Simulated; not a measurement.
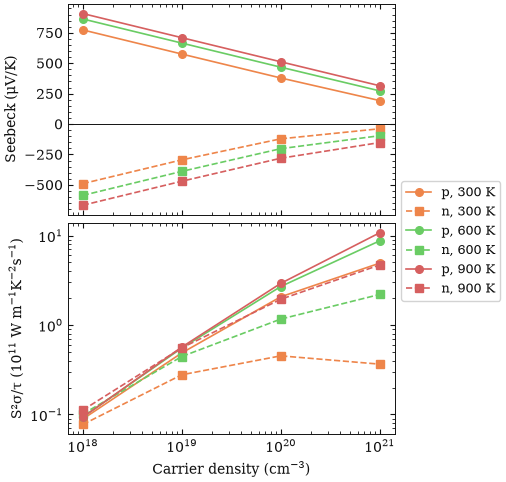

Seebeck coefficient and power factor over the relaxation time against doping (rigid bands, constant relaxation time, mean of three directions).

The material is ZrO₂, space group P4_2/nmc (No. 137), 6 atoms in the cell.

DFT PBE, scalar-relativistic, plane waves, PAW, no spin polarisation, 6×6×6 k mesh, 420 eV cutoff.

What are the Seebeck coefficients at 300 K and 10¹⁹ cm⁻³, and what do they say about the bands?

Answer. At 300 K and 10¹⁹ cm⁻³ the Seebeck coefficient is 575 μV/K for holes and −295 μV/K for electrons; the larger size for holes shows the larger density-of-states mass of the valence band.

Which case has the largest power factor over τ?

Answer. The largest power factor over τ is for p type at 10²¹ cm⁻³ and 900 K, about 11 × 10¹¹ W m⁻¹ K⁻² s⁻¹.

The bands are interpolated from a finite k mesh, so the values are approximate.

Run time: the run behind this (6 atoms in its input, 2 SCF iterations) needed 3.1 min of wall time on one thread of AMD EPYC 9R45 (Zen 5), with a peak memory of 1 GiB. The host was shared, so the time is rough. The program was a development build.
